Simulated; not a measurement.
## Run report: CuO, geometry relaxation (part 3 of 3)

The same run, continued: CuO (4 atoms in the cell); DFT PBEsol, scalar-relativistic, plane waves, PAW, no spin polarisation; cutoff 200 eV, 14×14×8 k-mesh, Gaussian smearing of 0.1 eV. The structure derives from a Materials Project entry. The run did not end well. It belongs to a series of runs on one base structure; here: relaxed ecut: 200 eV.

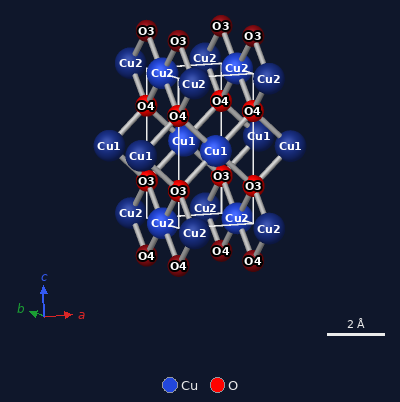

The geometry at step 32 of the log (ball-and-stick view of the cell of the calculation, seen slightly off an axis; neighbours outside the cell are drawn fainter; atoms are numbered from 1 in the order of the input).

Output, continued
```
--- Per-component energies (eV) ---
  E_band       = -1039.784832
  E_kinetic    = 1007.735023
  E_local      = -10274.605925  (includes V_loc(G=0)·N_el)
  E_nonlocal   = 1032.340355
  E_hartree    = 4471.527722
  E_xc         = -326.842621
  E_vxc        = -421.526803  (∫ρ·V_xc dr)
  E_paw        = -3719.930513  (= ΣΔE_a)
  E_vpaw       = -1326.785587  (= ΣTr[D̂ρ^β])
  E_aug_tail   = 0.002473  (compensation charges beyond the density's cutoff)
  E_ewald      = -6444.364363
  E_core_change = 0.482980  (= ΣΔE_core)
  E_smearing   = -0.008942  (= −TS)
  E_closure    = 0.000000  (closes the sum)
  Σ components = -14253.663811   (vs F -14253.663811, Δ=0.00e0)
--- Forces (eV/Å), atoms counted from 1 ---
  atom   1  Cu     0.00000000     0.00000000     0.00000000
  atom   2  Cu     0.00000000     0.00000000     0.00000000
  atom   3  O      0.00673281    -0.00604070    -0.00239156
  atom   4  O     -0.00673281     0.00604070     0.00239156
  max |Σ_I F_I| component: 0.00e0 eV/Å
--- Stress (GPa, compression-positive) ---
       -1.058979       0.846384       0.484324
        0.846384      -1.154324       0.434666
        0.484324       0.434666       1.894920
  P = ⅓ Tr σ = -0.1061 GPa (-1.061 kbar)
--- Band table (eV; the first three rows and the last of 788) ---
  k-point 0: bands = ["-105.4904", "-104.8710", "-63.0104", "-62.9899", "-62.8986", "-62.5218", "-62.2688", "-62.2620", "-10.6661", "-9.8081", "1.6827", "3.8002", "3.8294", "4.8931", "5.2493", "5.5906", "5.8725", "5.9460", "5.9716", "6.3011", "6.6100", "6.7036", "6.9202", "7.2113", "10.4242", "10.6349", "10.6924", "16.0174", "17.2054", "23.7832"]
  k-point 1: bands = ["-105.3721", "-104.7368", "-62.9340", "-62.8777", "-62.8359", "-62.3043", "-62.1921", "-62.1807", "-10.6340", "-9.8378", "1.9167", "3.8308", "3.8462", "4.8749", "5.3712", "5.5755", "5.9622", "5.9875", "6.0053", "6.3885", "6.7787", "7.0027", "7.1544", "7.1685", "10.5980", "10.7205", "10.9781", "15.5795", "18.1486", "23.8254"]
  k-point 2: bands = ["-105.3570", "-104.8741", "-62.9108", "-62.8644", "-62.8501", "-62.4851", "-62.4087", "-62.2124", "-10.5577", "-9.9376", "2.2594", "3.7780", "3.9373", "4.6146", "5.2790", "5.3204", "5.8421", "5.8699", "6.0652", "6.2584", "6.5209", "6.9807", "7.0830", "7.2486", "10.3027", "10.3468", "11.5518", "14.8095", "19.0032", "23.5732"]
  k-point 787: bands = ["-105.2827", "-105.2823", "-62.8815", "-62.8811", "-62.7928", "-62.7926", "-62.4593", "-62.4588", "-9.5499", "-9.5498", "3.6673", "3.6675", "3.8778", "3.8781", "4.0354", "4.0359", "5.6260", "5.6264", "6.2735", "6.2739", "6.8816", "6.8817", "7.5533", "7.5535", "8.4131", "8.4137", "14.5081", "14.5085", "20.7422", "20.7432"]
End of that report.
Error: variable-cell relaxation did not converge after 60 `relax_step` rows, as none of its last 14 fresh-basis SCF(s) at a relaxed cell met both thresholds with a finite energy. The last misses `relax.cell.stress_tol`: largest allowed force component 6.73e-3 eV/Å (`relax.f_tol` 1.00e-2 eV/Å), stress off the target on the free part of the cell 2.08e0 GPa (`relax.cell.stress_tol` 5.00e-2 GPa), F+E_penalty+E_count -14253.66381109 eV. The closest is row 60, whose structure comes with this error. Larger ratio of force or stress to its threshold at each such SCF whose figures are numbers: 602.684, 468.520, 384.130, 347.038, 251.761, 179.443, 148.291, 104.290, 98.993, 85.622, 73.738, 77.038, 61.133, 41.525. The dense FFT grid had 15×15×24 points at the cell where the steps before the first such SCF started and, at each such SCF in turn, 15×15×24, 15×15×25, 15×15×25, 15×15×25, 15×15×25, 15×15×25, 15×15×25, 15×15×25, 15×15×25, 15×15×25, 15×15×27, 15×15×27, 15×15×27, 15×15×27, so 2 of them had another grid than the one listed just before. After the last such SCF `relax.max_steps` ran out. If the threshold ratios fall while the rows' cell is stable, continue in a new run from this error's structure with a larger `relax.max_steps`. Ratios that fall only as the cell collapses won't converge, and for ratios that don't fall see `relax.cell`. Where this run's directory can be resumed (`checkpoint.write`), a resume goes on for up to `relax.max_steps` more
  cell:  # Å, volume = 45.4298 Å³
    - [2.8876744207765945, 0.010456189745528068, 0.004374165329116515]
    - [0.04963905141441754, 2.8871854876617107, 0.00409576336392262]
    - [0.025470892294284425, 0.024611547663067314, 5.449425888426677]
  atoms:
    - { symbol: Cu, position: [0.5, 0.0, 0.5000000000000001] }
    - { symbol: Cu, position: [2.5394047758683924e-18, 0.5, 5.421010862427522e-20] }
    - { symbol: O, position: [0.003080904359714645, 0.9969998935688642, 0.2500112067863053] }
    - { symbol: O, position: [0.9969190956402856, 0.0030001064311359427, 0.7499887932136949] }
```

Trajectory as extended XYZ (Å, eV, eV/Å), 18 of the 60 frames kept, from step=1 to step=60
```
4
Lattice="2.8795 0.0000 0.0000 0.0391 2.8793 0.0000 0.0175 0.0172 5.1763" Properties=species:S:1:pos:R:3:forces:R:3 step=1 energy=-14253.38270 pressure_GPa=20.76
Cu    1.4485    0.0086    2.5882    0.0000   0.0000   0.0000
Cu    0.0195    1.4396    0.0000    0.0000   0.0000   0.0000
O     0.0479    2.8788    1.2947    0.0109  -0.0061  -0.0207
O     2.8881    0.0177    3.8817   -0.0109   0.0061   0.0207
4
Lattice="2.8828 0.0007 -0.0000 0.0398 2.8826 -0.0000 0.0175 0.0172 5.2040" Properties=species:S:1:pos:R:3:forces:R:3 step=4 energy=-14251.98322 pressure_GPa=1.18
Cu    1.4501    0.0090    2.6020    0.0000   0.0000   0.0000
Cu    0.0199    1.4413    0.0000    0.0000   0.0000   0.0000
O     0.0488    2.8821    1.3014    0.0076  -0.0037  -0.0153
O     2.8913    0.0185    3.9026   -0.0076   0.0037   0.0153
4
Lattice="2.8838 0.0005 0.0000 0.0396 2.8836 0.0000 0.0176 0.0174 5.2029" Properties=species:S:1:pos:R:3:forces:R:3 step=8 energy=-14253.41819 pressure_GPa=18.58
Cu    1.4507    0.0089    2.6015    0.0000   0.0000   0.0000
Cu    0.0198    1.4418    0.0000    0.0000   0.0000   0.0000
O     0.0490    2.8828    1.3008    0.0059  -0.0049  -0.0011
O     2.8919    0.0186    3.9022   -0.0059   0.0049   0.0011
4
Lattice="2.8898 0.0013 0.0006 0.0405 2.8895 0.0006 0.0186 0.0184 5.2488" Properties=species:S:1:pos:R:3:forces:R:3 step=11 energy=-14251.02433 pressure_GPa=-0.13
Cu    1.4542    0.0098    2.6247    0.0000   0.0000   0.0000
Cu    0.0202    1.4448    0.0003    0.0000   0.0000   0.0000
O     0.0505    2.8887    1.3128    0.0038  -0.0038  -0.0014
O     2.8983    0.0205    3.9372   -0.0038   0.0038   0.0014
4
Lattice="2.8939 0.0024 0.0008 0.0416 2.8934 0.0007 0.0190 0.0185 5.2830" Properties=species:S:1:pos:R:3:forces:R:3 step=15 energy=-14251.81802 pressure_GPa=0.72
Cu    1.4564    0.0104    2.6419    0.0000   0.0000   0.0000
Cu    0.0208    1.4467    0.0003    0.0000   0.0000   0.0000
O     0.0519    2.8926    1.3213    0.0069  -0.0078   0.0034
O     2.9026    0.0218    3.9631   -0.0069   0.0078  -0.0034
4
Lattice="2.8941 0.0022 0.0007 0.0414 2.8938 0.0007 0.0188 0.0185 5.2846" Properties=species:S:1:pos:R:3:forces:R:3 step=18 energy=-14253.57319 pressure_GPa=10.65
Cu    1.4565    0.0103    2.6427    0.0000   0.0000   0.0000
Cu    0.0207    1.4469    0.0003    0.0000   0.0000   0.0000
O     0.0521    2.8924    1.3218    0.0059  -0.0063  -0.0008
O     2.9023    0.0220    3.9642   -0.0059   0.0063   0.0008
4
Lattice="2.8967 0.0030 0.0012 0.0423 2.8963 0.0012 0.0197 0.0194 5.3161" Properties=species:S:1:pos:R:3:forces:R:3 step=22 energy=-14252.15637 pressure_GPa=-0.01
Cu    1.4582    0.0112    2.6586    0.0000   0.0000   0.0000
Cu    0.0212    1.4482    0.0006    0.0000   0.0000   0.0000
O     0.0535    2.8943    1.3302    0.0044   0.0053  -0.0005
O     2.9052    0.0244    3.9882   -0.0044  -0.0053   0.0005
4
Lattice="2.8976 0.0031 0.0021 0.0424 2.8972 0.0022 0.0214 0.0213 5.3458" Properties=species:S:1:pos:R:3:forces:R:3 step=25 energy=-14252.38378 pressure_GPa=0.06
Cu    1.4595    0.0122    2.6740    0.0000   0.0000   0.0000
Cu    0.0212    1.4486    0.0011    0.0000   0.0000   0.0000
O     0.0541    2.8960    1.3387    0.0041  -0.0033   0.0002
O     2.9073    0.0255    4.0115   -0.0041   0.0033  -0.0002
4
Lattice="2.8983 0.0036 0.0023 0.0429 2.8976 0.0022 0.0217 0.0212 5.3653" Properties=species:S:1:pos:R:3:forces:R:3 step=29 energy=-14252.84852 pressure_GPa=0.45
Cu    1.4600    0.0124    2.6838    0.0000   0.0000   0.0000
Cu    0.0215    1.4488    0.0011    0.0000   0.0000   0.0000
O     0.0549    2.8963    1.3433    0.0101  -0.0091   0.0095
O     2.9081    0.0262    4.0265   -0.0101   0.0091  -0.0095
4
Lattice="2.8979 0.0036 0.0022 0.0429 2.8975 0.0023 0.0216 0.0215 5.3681" Properties=species:S:1:pos:R:3:forces:R:3 step=32 energy=-14252.78938 pressure_GPa=0.00
Cu    1.4598    0.0125    2.6851    0.0000   0.0000   0.0000
Cu    0.0215    1.4487    0.0012    0.0000   0.0000   0.0000
O     0.0553    2.8957    1.3443    0.0012  -0.0014   0.0003
O     2.9071    0.0268    4.0283   -0.0012   0.0014  -0.0003
4
Lattice="2.8974 0.0045 0.0024 0.0438 2.8970 0.0024 0.0220 0.0217 5.3846" Properties=species:S:1:pos:R:3:forces:R:3 step=36 energy=-14253.60999 pressure_GPa=2.53
Cu    1.4597    0.0131    2.6935    0.0000   0.0000   0.0000
Cu    0.0219    1.4485    0.0012    0.0000   0.0000   0.0000
O     0.0568    2.8950    1.3486    0.0001  -0.0003   0.0007
O     2.9065    0.0283    4.0408   -0.0001   0.0003  -0.0007
4
Lattice="2.8964 0.0055 0.0025 0.0448 2.8960 0.0025 0.0222 0.0219 5.3987" Properties=species:S:1:pos:R:3:forces:R:3 step=39 energy=-14253.26597 pressure_GPa=0.01
Cu    1.4593    0.0137    2.7006    0.0000   0.0000   0.0000
Cu    0.0224    1.4480    0.0013    0.0000   0.0000   0.0000
O     0.0578    2.8939    1.3522    0.0001   0.0003   0.0001
O     2.9056    0.0295    4.0516   -0.0001  -0.0003  -0.0001
4
Lattice="2.8950 0.0062 0.0028 0.0455 2.8945 0.0028 0.0226 0.0223 5.4092" Properties=species:S:1:pos:R:3:forces:R:3 step=43 energy=-14253.63319 pressure_GPa=1.10
Cu    1.4588    0.0142    2.7060    0.0000   0.0000   0.0000
Cu    0.0227    1.4472    0.0014    0.0000   0.0000   0.0000
O     0.0587    2.8923    1.3551    0.0055  -0.0069   0.0012
O     2.9043    0.0306    4.0597   -0.0055   0.0069  -0.0012
4
Lattice="2.8934 0.0069 0.0029 0.0462 2.8930 0.0028 0.0227 0.0223 5.4193" Properties=species:S:1:pos:R:3:forces:R:3 step=46 energy=-14253.48491 pressure_GPa=0.00
Cu    1.4581    0.0146    2.7111    0.0000   0.0000   0.0000
Cu    0.0231    1.4465    0.0014    0.0000   0.0000   0.0000
O     0.0599    2.8905    1.3577    0.0000  -0.0008   0.0002
O     2.9025    0.0318    4.0673    0.0000   0.0008  -0.0002
4
Lattice="2.8905 0.0089 0.0035 0.0481 2.8901 0.0032 0.0239 0.0231 5.4358" Properties=species:S:1:pos:R:3:forces:R:3 step=50 energy=-14253.60270 pressure_GPa=-0.04
Cu    1.4572    0.0160    2.7196    0.0000   0.0000   0.0000
Cu    0.0241    1.4450    0.0016    0.0000   0.0000   0.0000
O     0.0627    2.8876    1.3622   -0.0051  -0.0006   0.0002
O     2.8998    0.0345    4.0803    0.0051   0.0006  -0.0002
4
Lattice="2.8892 0.0097 0.0039 0.0489 2.8888 0.0036 0.0246 0.0238 5.4438" Properties=species:S:1:pos:R:3:forces:R:3 step=53 energy=-14253.52025 pressure_GPa=-0.64
Cu    1.4569    0.0167    2.7238    0.0000   0.0000   0.0000
Cu    0.0244    1.4444    0.0018    0.0000   0.0000   0.0000
O     0.0634    2.8864    1.3646    0.0036  -0.0022  -0.0005
O     2.8992    0.0358    4.0867   -0.0036   0.0022   0.0005
4
Lattice="2.8874 0.0105 0.0044 0.0497 2.8869 0.0041 0.0255 0.0246 5.4495" Properties=species:S:1:pos:R:3:forces:R:3 step=57 energy=-14253.62820 pressure_GPa=0.30
Cu    1.4565    0.0176    2.7269    0.0000   0.0000   0.0000
Cu    0.0248    1.4435    0.0021    0.0000   0.0000   0.0000
O     0.0639    2.8849    1.3665    0.0149  -0.0084   0.0015
O     2.8986    0.0371    4.0915   -0.0149   0.0084  -0.0015
4
Lattice="2.8877 0.0105 0.0044 0.0496 2.8872 0.0041 0.0255 0.0246 5.4494" Properties=species:S:1:pos:R:3:forces:R:3 step=60 energy=-14253.66381 pressure_GPa=-0.11
Cu    1.4566    0.0175    2.7269    0.0000   0.0000   0.0000
Cu    0.0248    1.4436    0.0020    0.0000   0.0000   0.0000
O     0.0648    2.8847    1.3665    0.0067  -0.0060  -0.0024
O     2.8980    0.0375    4.0914   -0.0067   0.0060   0.0024
```

The run was set up as follows.

Input file
```yaml
crystal:
  lattice:
    - [2.8795009639, 0.0, 0.0]
    - [0.039072758, 2.8792794796, 0.0]
    - [0.0174953863, 0.0172449008, 5.1763391994]
  atoms:
    - { symbol: Cu, position: [0.5, 0.0, 0.5] }
    - { symbol: Cu, position: [0.0, 0.5, 0.0] }
    - { symbol: O, position: [0.00157603, 0.99832822, 0.2501129] }
    - { symbol: O, position: [0.99842397, 0.00167178, 0.7498871] }
basis:
  ecutwfc: 200
kpoints:
  mp_grid: { grid: [14, 14, 8] }
hamiltonian:
  xc: pbesol
scf:
  occupations: { method: gaussian, width: 0.1 }
output:
  forces: true
  stress: true
  eigenvalues: true
relax:
  adjacent_minimum: "off"
  f_tol: 0.01
  max_steps: 60
  cell: { stress_tol: 0.05 }
```

Run as:
```bash
dft run input.yaml --threads 1 --pin off --max-ram 2560MiB --backend cpu --events-out ev --progress --plain --runs-dir out
```

Outcome

```csv
quantity,value
outcome,not converged
space group (tolerance 0.01 Å),C2/c (15)
final cell,"a = 2.888 Å, b = 2.888 Å, c = 5.450 Å, α = 89.66°, β = 89.64°, γ = 88.81°"
hardware,"1 thread of Intel Xeon (Granite Rapids), 32 GiB of memory available, shared host"
wall time,11 min
peak memory,0.67 GiB
```

What went wrong

The run did not converge: “variable-cell relaxation did not converge after 60 `relax_step` rows, as none of its last 14 fresh-basis SCF(s) at a relaxed cell met both thresholds with a finite energy …” Its last values aren't those of a finished run. The program warns: the cutoff is below the recommended one.
